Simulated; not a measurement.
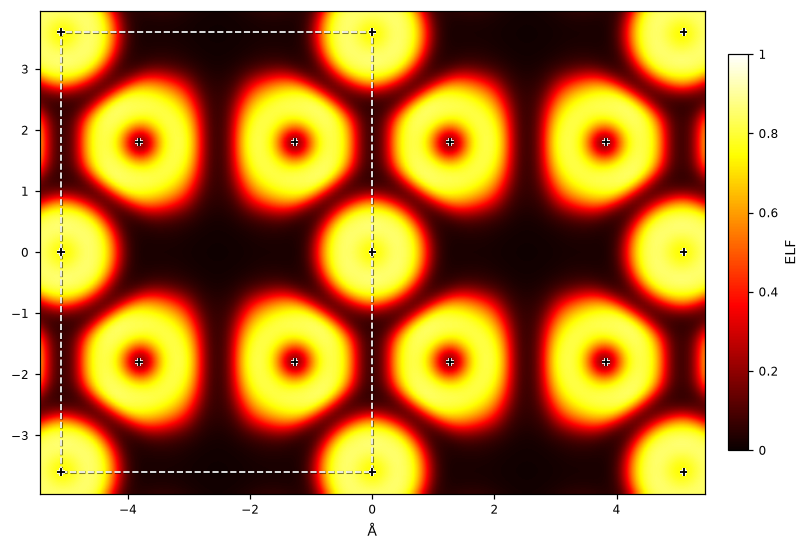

The electron localisation function on a plane through atoms (crosses mark nuclei in the plane).

The calculation used DFT PBE, scalar-relativistic, plane waves, PAW.

Candidates:
A. HfO2, a = 5.10 Å, b = 5.10 Å, c = 5.10 Å, α = 90.00°, β = 90.00°, γ = 90.00°. Space group Fm-3m.
B. Si, a = 5.47 Å, b = 5.47 Å, c = 5.47 Å, α = 90.00°, β = 90.00°, γ = 90.00°. Space group Fd-3m; a cell that goes back to a database of computed crystals (as listed there, or changed since), not necessarily the ambient phase.

Question: Which system is this?

Answer: Candidate A: HfO2 on the (110) plane of the conventional cell, which holds Hf and O. Hf–O (2.21 Å): the ELF peaks at about 0.85 in the valence shell of O, 0.6 Å from its nucleus, and drops to about 0.15 between the two atoms (no localised pair shows between them).

Run times: of two timed runs behind this (PBE cell relaxation; inputs of 2 to 3 atoms), the shorter took 1.2 s of wall time and the longer 2.1 s, on 4 threads of AMD EPYC 9R45 (Zen 5) or Arm Neoverse N1. The hosts were shared, and the program was a development build.
